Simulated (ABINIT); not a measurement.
## Run report: PbS, geometry relaxation (part 3 of 3)

The same run, continued: PbS (Fm-3m, 2 atoms in the cell); Kohn-Sham DFT of a periodic cell, LDA, PseudoDojo NC SR LDA v0.4 stringent, no spin polarisation (ABINIT 10.8.3); cutoff 870.76 eV, 6×6×6 k-mesh, fermi-dirac of 0.05 eV. The structure derives from an entry of the Crystallography Open Database.

Geometry of the input (Å; fractional positions):
```
0.0000  2.9657  2.9657
2.9657  0.0000  2.9657
2.9657  2.9657  0.0000
Pb 0.0000  0.0000  0.0000
S  0.5000  0.5000  0.5000
```

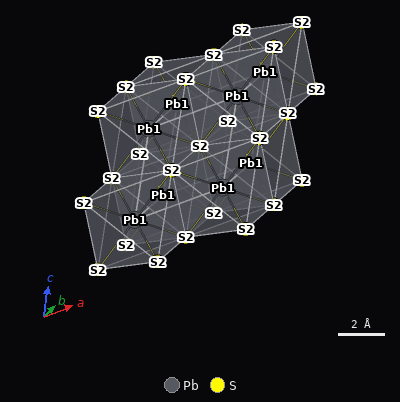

**Figure 1.** The geometry at step 3 of the log (polyhedral view of the cell of the calculation, seen slightly off an axis; polyhedra are completed across the faces of the cell; atoms are numbered from 1 in the order of the input).

### Log, continued
```
     iter   Etot(hartree)      deltaE(h)  residm     vres2
 ETOT  1  -220.80784752090    -2.208E+02 7.987E-08 7.403E-02
 ETOT  2  -220.80785287792    -5.357E-06 1.516E-07 9.573E-03
 ETOT  3  -220.80785427618    -1.398E-06 4.293E-08 9.020E-04
 ETOT  4  -220.80785436389    -8.771E-08 8.671E-08 1.343E-05
 ETOT  5  -220.80785436526    -1.372E-09 2.667E-08 7.207E-07
 ETOT  6  -220.80785436542    -1.520E-10 2.778E-08 9.907E-09
 ETOT  7  -220.80785436543    -1.091E-11 2.178E-08 6.030E-11
 ETOT  8  -220.80785436542     1.000E-11 2.101E-08 1.881E-13

 At SCF step    8       vres2   =  1.88E-13 < tolvrs=  1.00E-12 =>converged.

 Cartesian components of stress tensor (hartree/bohr^3)
  sigma(1 1)=  2.04887698E-07  sigma(3 2)=  0.00000000E+00
  sigma(2 2)=  2.04887698E-07  sigma(3 1)=  0.00000000E+00
  sigma(3 3)=  2.04887698E-07  sigma(2 1)=  0.00000000E+00

--- !ResultsGS
iteration_state: {dtset: 1, itime: 5, icycle: 1, }
comment   : Summary of ground state results
lattice_vectors:
- [  0.0000000,   5.5141685,   5.5141685, ]
- [  5.5141685,   0.0000000,   5.5141685, ]
- [  5.5141685,   5.5141685,   0.0000000, ]
lattice_lengths: [   7.79821,    7.79821,    7.79821, ]
lattice_angles: [ 60.000,  60.000,  60.000, ] # degrees, (23, 13, 12)
lattice_volume:   3.3532820E+02
convergence: {deltae:  1.000E-11, res2:  1.881E-13, residm:  2.101E-08, diffor: null, }
etotal    :  -2.20807854E+02
entropy   :   0.00000000E+00
fermie    :   2.79110087E-01
cartesian_stress_tensor: # hartree/bohr^3
- [  2.04887698E-07,   0.00000000E+00,   0.00000000E+00, ]
- [  0.00000000E+00,   2.04887698E-07,   0.00000000E+00, ]
- [  0.00000000E+00,   0.00000000E+00,   2.04887698E-07, ]
pressure_GPa:  -6.0280E-03
xred      :
- [  0.0000E+00,   0.0000E+00,   0.0000E+00, Pb]
- [  5.0000E-01,   5.0000E-01,   5.0000E-01,  S]
cartesian_forces: # hartree/bohr
- [ -0.00000000E+00,  -0.00000000E+00,  -0.00000000E+00, ]
- [ -0.00000000E+00,  -0.00000000E+00,  -0.00000000E+00, ]
force_length_stats: {min:   0.00000000E+00, max:   0.00000000E+00, mean:   0.00000000E+00, }
...

 Integrated electronic density in atomic spheres:
 ------------------------------------------------
 Atom  Sphere_radius  Integrated_density
    1        2.00000         18.03925049
    2        2.00000          3.84539281

---OUTPUT-----------------------------------------------------------------------

 Cartesian coordinates (xcart) [bohr]
  0.00000000000000E+00  0.00000000000000E+00  0.00000000000000E+00
  5.51416845241935E+00  5.51416845241935E+00  5.51416845241936E+00
 Reduced coordinates (xred)
  0.00000000000000E+00  0.00000000000000E+00  0.00000000000000E+00
  5.00000000000000E-01  5.00000000000000E-01  5.00000000000000E-01
 Cartesian forces (fcart) [Ha/bohr]; max,rms= 0.00000E+00 0.00000E+00 (free atoms)
 -0.00000000000000E+00 -0.00000000000000E+00 -0.00000000000000E+00
 -0.00000000000000E+00 -0.00000000000000E+00 -0.00000000000000E+00
 Gradient of E wrt nuclear positions in reduced coordinates (gred)
  0.00000000000000E+00  0.00000000000000E+00  0.00000000000000E+00
  0.00000000000000E+00  0.00000000000000E+00  0.00000000000000E+00
 Scale of Primitive Cell (acell) [bohr]
  7.79821181062131E+00  7.79821181062131E+00  7.79821181062131E+00
 Real space primitive translations (rprimd) [bohr]
  0.00000000000000E+00  5.51416845241936E+00  5.51416845241936E+00
  5.51416845241935E+00  0.00000000000000E+00  5.51416845241935E+00
  5.51416845241935E+00  5.51416845241935E+00  0.00000000000000E+00
 Unitary Cell Volume (ucvol) [Bohr^3]=  3.35328204389057E+02
 Angles (23,13,12)= [degrees]
  6.00000000000000E+01  6.00000000000000E+01  6.00000000000000E+01
 Lengths [Bohr]
  7.79821181062131E+00  7.79821181062131E+00  7.79821181062131E+00
 Stress tensor in cartesian coordinates (strten) [Ha/bohr^3]
  2.04887697991679E-07  0.00000000000000E+00  0.00000000000000E+00
  0.00000000000000E+00  2.04887697986475E-07  0.00000000000000E+00
  0.00000000000000E+00  0.00000000000000E+00  2.04887697989944E-07
 Total energy (etotal) [Ha]= -2.20807854365416E+02

 Difference of energy with previous step (new-old):
           Absolute (Ha)=-4.47660E-08
           Relative     =-2.02738E-10

--- Iteration: ( 6/50) Internal Cycle: (1/1)
--------------------------------------------------------------------------------

---SELF-CONSISTENT-FIELD CONVERGENCE--------------------------------------------

--- !BeginCycle
iteration_state: {dtset: 1, itime: 6, icycle: 1, }
solver: {iscf: 7, nstep: 80, nline: 4, wfoptalg: 0, }
tolerances: {tolvrs: 1.00E-12, }
...

     iter   Etot(hartree)      deltaE(h)  residm     vres2
 ETOT  1  -220.80785260351    -2.208E+02 1.331E-07 1.911E-02
 ETOT  2  -220.80785398663    -1.383E-06 1.344E-07 2.469E-03
 ETOT  3  -220.80785434740    -3.608E-07 9.776E-09 2.327E-04
 ETOT  4  -220.80785437004    -2.264E-08 8.464E-09 3.471E-06
 ETOT  5  -220.80785437037    -3.348E-10 4.488E-09 1.858E-07
 ETOT  6  -220.80785437042    -4.681E-11 2.952E-09 2.557E-09
 ETOT  7  -220.80785437041     1.086E-11 3.883E-09 1.561E-11
 ETOT  8  -220.80785437042    -1.313E-11 2.310E-09 4.906E-14

 At SCF step    8       vres2   =  4.91E-14 < tolvrs=  1.00E-12 =>converged.

 Cartesian components of stress tensor (hartree/bohr^3)
  sigma(1 1)=  2.91996491E-09  sigma(3 2)=  0.00000000E+00
  sigma(2 2)=  2.91996492E-09  sigma(3 1)=  0.00000000E+00
  sigma(3 3)=  2.91996492E-09  sigma(2 1)=  0.00000000E+00

--- !ResultsGS
iteration_state: {dtset: 1, itime: 6, icycle: 1, }
comment   : Summary of ground state results
lattice_vectors:
- [  0.0000000,   5.5138581,   5.5138581, ]
- [  5.5138581,   0.0000000,   5.5138581, ]
- [  5.5138581,   5.5138581,   0.0000000, ]
lattice_lengths: [   7.79777,    7.79777,    7.79777, ]
lattice_angles: [ 60.000,  60.000,  60.000, ] # degrees, (23, 13, 12)
lattice_volume:   3.3527160E+02
convergence: {deltae: -1.313E-11, res2:  4.906E-14, residm:  2.310E-09, diffor: null, }
etotal    :  -2.20807854E+02
entropy   :   0.00000000E+00
fermie    :   2.79199578E-01
cartesian_stress_tensor: # hartree/bohr^3
- [  2.91996491E-09,   0.00000000E+00,   0.00000000E+00, ]
- [  0.00000000E+00,   2.91996492E-09,   0.00000000E+00, ]
- [  0.00000000E+00,   0.00000000E+00,   2.91996492E-09, ]
pressure_GPa:  -8.5908E-05
xred      :
- [  0.0000E+00,   0.0000E+00,   0.0000E+00, Pb]
- [  5.0000E-01,   5.0000E-01,   5.0000E-01,  S]
cartesian_forces: # hartree/bohr
- [ -0.00000000E+00,  -0.00000000E+00,  -0.00000000E+00, ]
- [ -0.00000000E+00,  -0.00000000E+00,  -0.00000000E+00, ]
force_length_stats: {min:   0.00000000E+00, max:   0.00000000E+00, mean:   0.00000000E+00, }
...

 Integrated electronic density in atomic spheres:
 ------------------------------------------------
 Atom  Sphere_radius  Integrated_density
    1        2.00000         18.03881030
    2        2.00000          3.84509099

---OUTPUT-----------------------------------------------------------------------

 Cartesian coordinates (xcart) [bohr]
  0.00000000000000E+00  0.00000000000000E+00  0.00000000000000E+00
  5.51385814583497E+00  5.51385814583497E+00  5.51385814583497E+00
 Reduced coordinates (xred)
  0.00000000000000E+00  0.00000000000000E+00  0.00000000000000E+00
  5.00000000000000E-01  5.00000000000000E-01  5.00000000000000E-01
 Cartesian forces (fcart) [Ha/bohr]; max,rms= 0.00000E+00 0.00000E+00 (free atoms)
 -0.00000000000000E+00 -0.00000000000000E+00 -0.00000000000000E+00
 -0.00000000000000E+00 -0.00000000000000E+00 -0.00000000000000E+00
 Gradient of E wrt nuclear positions in reduced coordinates (gred)
  0.00000000000000E+00  0.00000000000000E+00  0.00000000000000E+00
  0.00000000000000E+00  0.00000000000000E+00  0.00000000000000E+00
 Scale of Primitive Cell (acell) [bohr]
  7.79777297084117E+00  7.79777297084118E+00  7.79777297084118E+00
 Real space primitive translations (rprimd) [bohr]
  0.00000000000000E+00  5.51385814583496E+00  5.51385814583496E+00
  5.51385814583497E+00  0.00000000000000E+00  5.51385814583497E+00
  5.51385814583497E+00  5.51385814583497E+00  0.00000000000000E+00
 Unitary Cell Volume (ucvol) [Bohr^3]=  3.35271596382708E+02
 Angles (23,13,12)= [degrees]
  6.00000000000000E+01  6.00000000000000E+01  6.00000000000000E+01
 Lengths [Bohr]
  7.79777297084117E+00  7.79777297084118E+00  7.79777297084118E+00
 Stress tensor in cartesian coordinates (strten) [Ha/bohr^3]
  2.91996490701940E-09  0.00000000000000E+00  0.00000000000000E+00
  0.00000000000000E+00  2.91996491569302E-09  0.00000000000000E+00
  0.00000000000000E+00  0.00000000000000E+00  2.91996491569302E-09
 Total energy (etotal) [Ha]= -2.20807854370422E+02

 Difference of energy with previous step (new-old):
           Absolute (Ha)=-5.00614E-09
           Relative     =-2.26719E-11

 At Broyd/MD step   6, gradients are converged :
  max grad (force/stress) = 2.9200E-07 < tolmxf= 2.0000E-05 ha/bohr (free atoms)

================================================================================

 ----iterations are completed or convergence reached----

 Mean square residual over all n,k,spin=   80.197E-13; max=  23.096E-10
 reduced coordinates (array xred) for    2 atoms
       0.000000000000      0.000000000000      0.000000000000
       0.500000000000      0.500000000000      0.500000000000
 rms dE/dt=  0.0000E+00; max dE/dt=  0.0000E+00; dE/dt below (all hartree)
    1       0.000000000000      0.000000000000      0.000000000000
    2       0.000000000000      0.000000000000      0.000000000000

 cartesian coordinates (angstrom) at end:
    1      0.00000000000000     0.00000000000000     0.00000000000000
    2      2.91780807294826     2.91780807294826     2.91780807294826

 cartesian forces (hartree/bohr) at end:
    1     -0.00000000000000    -0.00000000000000    -0.00000000000000
    2     -0.00000000000000    -0.00000000000000    -0.00000000000000
 frms,max,avg= 0.0000000E+00 0.0000000E+00   0.000E+00  0.000E+00  0.000E+00 h/b

 cartesian forces (eV/Angstrom) at end:
    1     -0.00000000000000    -0.00000000000000    -0.00000000000000
    2     -0.00000000000000    -0.00000000000000    -0.00000000000000
 frms,max,avg= 0.0000000E+00 0.0000000E+00   0.000E+00  0.000E+00  0.000E+00 e/A
 length scales=  7.797772970841  7.797772970841  7.797772970841 bohr
              =  4.126403749165  4.126403749165  4.126403749165 angstroms
 Fermi (or HOMO) energy (hartree) =   0.27920   Average Vxc (hartree)=  -0.38987
 Eigenvalues (hartree) for nkpt=  16  k points:
 kpt#   1, nband= 18, wtk=  0.00463, kpt=  0.0000  0.0000  0.0000 (reduced coord)
  -4.86236   -2.71487   -2.71487   -2.71487   -0.34159   -0.34159   -0.34159   -0.34137
  -0.34137   -0.23896    0.05500    0.18851    0.18851    0.18851    0.46840    0.46840
   0.46840    0.51625
      occupation numbers for kpt#   1
   2.00000    2.00000    2.00000    2.00000    2.00000    2.00000    2.00000    2.00000
   2.00000    2.00000    2.00000    2.00000    2.00000    2.00000    0.00000    0.00000
   0.00000    0.00000
 prteigrs : prtvol=0 or 1, do not print more k-points.

--- !EnergyTerms
iteration_state     : {dtset: 1, itime: 6, icycle: 1, }
comment             : Components of total free energy in Hartree
kinetic             :  6.27518605981114E+01
hartree             :  6.34708650203539E+01
xc                  : -3.68761889447840E+01
Ewald energy        : -1.21141027274937E+02
psp_core            :  3.00286460184437E+00
local_psp           : -2.07028201094218E+02
non_local_psp       :  1.50120632292402E+01
internal            : -2.20807763864389E+02
'-kT*entropy'       : -9.05060329231481E-05
total_energy        : -2.20807854370422E+02
total_energy_eV     : -6.00848781141988E+03
band_energy         : -2.88136060722124E+01
...

 Cartesian components of stress tensor (hartree/bohr^3)
  sigma(1 1)=  2.91996491E-09  sigma(3 2)=  0.00000000E+00
  sigma(2 2)=  2.91996492E-09  sigma(3 1)=  0.00000000E+00
  sigma(3 3)=  2.91996492E-09  sigma(2 1)=  0.00000000E+00

-Cartesian components of stress tensor (GPa)         [Pressure= -8.5908E-05 GPa]
- sigma(1 1)=  8.59083335E-05  sigma(3 2)=  0.00000000E+00
- sigma(2 2)=  8.59083338E-05  sigma(3 1)=  0.00000000E+00
- sigma(3 3)=  8.59083338E-05  sigma(2 1)=  0.00000000E+00

== END DATASET(S) ==============================================================
================================================================================

 -outvars: echo values of variables after computation  --------
            acell      7.7977729708E+00  7.7977729708E+00  7.7977729708E+00 Bohr
           etotal     -2.2080785437E+02
            fcart     -0.0000000000E+00 -0.0000000000E+00 -0.0000000000E+00
                      -0.0000000000E+00 -0.0000000000E+00 -0.0000000000E+00
            rprim      0.0000000000E+00  7.0710678119E-01  7.0710678119E-01
                       7.0710678119E-01  0.0000000000E+00  7.0710678119E-01
                       7.0710678119E-01  7.0710678119E-01  0.0000000000E+00
           strten      2.9199649070E-09  2.9199649157E-09  2.9199649157E-09
                       0.0000000000E+00  0.0000000000E+00  0.0000000000E+00
           xangst      0.0000000000E+00  0.0000000000E+00  0.0000000000E+00
                       2.9178080729E+00  2.9178080729E+00  2.9178080729E+00
             xred      0.0000000000E+00  0.0000000000E+00  0.0000000000E+00
                       5.0000000000E-01  5.0000000000E-01  5.0000000000E-01
 Calculation completed.
```

### Trajectory as extended XYZ (Å, eV, eV/Å), 6 frames, from step=0 to step=5
```
2
Lattice="0.0000 2.9657 2.9657 2.9657 0.0000 2.9657 2.9657 2.9657 0.0000" Properties=species:S:1:pos:R:3:forces:R:3 step=0 energy=-6008.46597
Pb    0.0000    0.0000    0.0000    0.0000   0.0000   0.0000
S     2.9657    2.9657    2.9657    0.0000   0.0000   0.0000
2
Lattice="0.0000 2.9575 2.9575 2.9575 0.0000 2.9575 2.9575 2.9575 0.0000" Properties=species:S:1:pos:R:3:forces:R:3 step=1 energy=-6008.47261
Pb    0.0000    0.0000    0.0000    0.0000   0.0000   0.0000
S     2.9575    2.9575    2.9575    0.0000   0.0000   0.0000
2
Lattice="0.0000 2.9280 2.9280 2.9280 0.0000 2.9280 2.9280 2.9280 0.0000" Properties=species:S:1:pos:R:3:forces:R:3 step=2 energy=-6008.48689
Pb    0.0000    0.0000    0.0000    0.0000   0.0000   0.0000
S     2.9280    2.9280    2.9280    0.0000   0.0000   0.0000
2
Lattice="0.0000 2.9183 2.9183 2.9183 0.0000 2.9183 2.9183 2.9183 0.0000" Properties=species:S:1:pos:R:3:forces:R:3 step=3 energy=-6008.48781
Pb    0.0000    0.0000    0.0000    0.0000   0.0000   0.0000
S     2.9183    2.9183    2.9183    0.0000   0.0000   0.0000
2
Lattice="0.0000 2.9180 2.9180 2.9180 0.0000 2.9180 2.9180 2.9180 0.0000" Properties=species:S:1:pos:R:3:forces:R:3 step=4 energy=-6008.48781
Pb    0.0000    0.0000    0.0000    0.0000   0.0000   0.0000
S     2.9180    2.9180    2.9180    0.0000   0.0000   0.0000
2
Lattice="0.0000 2.9178 2.9178 2.9178 0.0000 2.9178 2.9178 2.9178 0.0000" Properties=species:S:1:pos:R:3:forces:R:3 step=5 energy=-6008.48781
Pb    0.0000    0.0000    0.0000    0.0000   0.0000   0.0000
S     2.9178    2.9178    2.9178    0.0000   0.0000   0.0000
```

### Key numbers

- outcome: converged
- space group (tolerance 0.01 Å): Fm-3m (225)
- electrons treated: 28
- free energy: −6008.4878 eV
- Fermi energy: 7.597 eV
- gap on the k-point mesh: 0.05 eV
- pressure: 0.00 GPa
- final volume: 49.68 Å³
- largest force (length of the vector) at the end: under 0.001 eV/Å
- final cell: a = 4.126 Å, b = 4.126 Å, c = 4.126 Å, α = 60.00°, β = 60.00°, γ = 60.00°
- hardware: 1 thread of Arm Neoverse V1, 24 GiB of memory available, shared host
- wall time: 3.3 min
- peak memory: 0.09 GiB

### Notes

Spin–orbit coupling is left out, which matters for Pb.
